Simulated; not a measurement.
```cif
data_structure
_symmetry_space_group_name_H-M 'P 1'
_symmetry_Int_Tables_number 1
_cell_length_a 6.5624
_cell_length_b 6.5624
_cell_length_c 7.5947
_cell_angle_alpha 115.597
_cell_angle_beta 115.597
_cell_angle_gamma 90.000
_cell_volume 258.92
loop_
_atom_site_label
_atom_site_type_symbol
_atom_site_fract_x
_atom_site_fract_y
_atom_site_fract_z
_atom_site_occupancy
Ti1 Ti 0.99543 0.50466 0.00121 1
Ti2 Ti 0.24319 0.75304 0.49777 1
Ti3 Ti 0.49587 0.98495 0.98518 1
Ti4 Ti 0.76056 0.24911 0.51377 1
Ti5 Ti 0.13786 0.12335 0.24943 1
Ti6 Ti 0.37398 0.37359 0.75555 1
Ti7 Ti 0.61676 0.64996 0.24938 1
Ti8 Ti 0.86716 0.86730 0.74326 1
O1 O 0.13199 0.82144 0.24947 1
O2 O 0.38174 0.07289 0.75088 1
O3 O 0.66412 0.33493 0.24946 1
O4 O 0.88024 0.57142 0.74801 1
O5 O 0.28949 0.48974 0.98554 1
O6 O 0.55325 0.75350 0.51318 1
O7 O 0.80861 0.99874 0.00246 1
O8 O 0.05560 0.24574 0.49645 1
O9 O 0.69099 0.50559 0.98451 1
O10 O 0.95588 0.77052 0.51444 1
O11 O 0.20339 0.01458 0.00496 1
O12 O 0.44789 0.25911 0.49399 1
O13 O 0.10545 0.43217 0.24944 1
O14 O 0.36951 0.68271 0.74951 1
O15 O 0.62014 0.94687 0.24946 1
O16 O 0.86944 0.18259 0.74943 1
H1 H 0.81413 0.35130 0.24949 1
```

Hubbard U of 4 eV on Ti d only; spin-polarised.

The calculation used an electronic-structure code, DFT PBE+U, scalar-relativistic, plane waves, PAW.

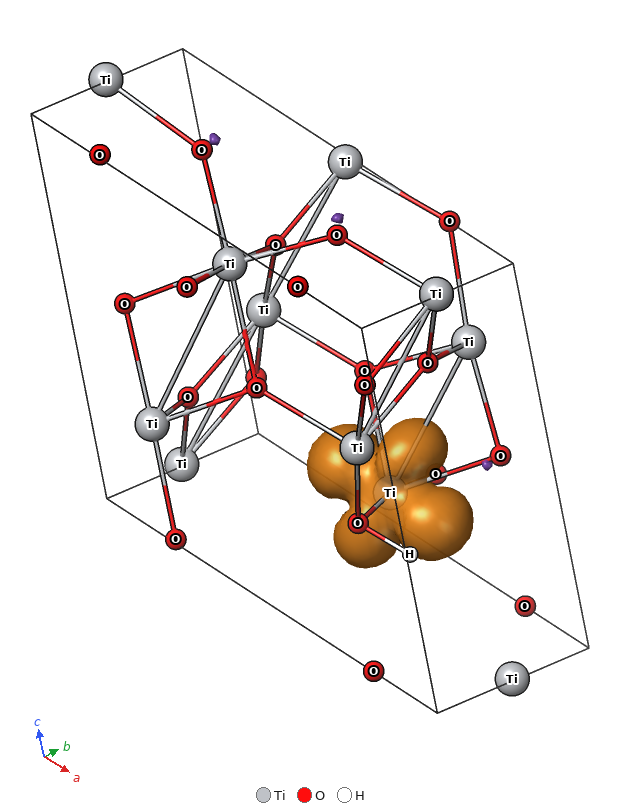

Ti8HO16 (cell with a defect). Isosurfaces of the spin density at +0.03 (orange) and −0.03 e/Å³ (purple), seen slightly off an axis. Sticks mark near contacts.

Core electrons are frozen (PAW), and the valence fields are smoothed inside the atomic spheres.

**Where is the spin, and how is it ordered?**

The largest spin moments sit on Ti: +0.7 μB in one cell of 25 atoms: a single local moment. The cell of the calculation (25 atoms) carries 1.0 μB of net spin moment.

Time and hardware: the PBE+U relaxation behind this (25 atoms in its input) took 4.6 min on 4 threads of Arm Neoverse V2, with a peak memory of 1.5 GiB. The command was `dft run input.yaml --threads 4 --pin off --max-ram 10240MiB --backend cpu --events-out ev --progress --plain --runs-dir out`. The host was shared, and the program was a development build.
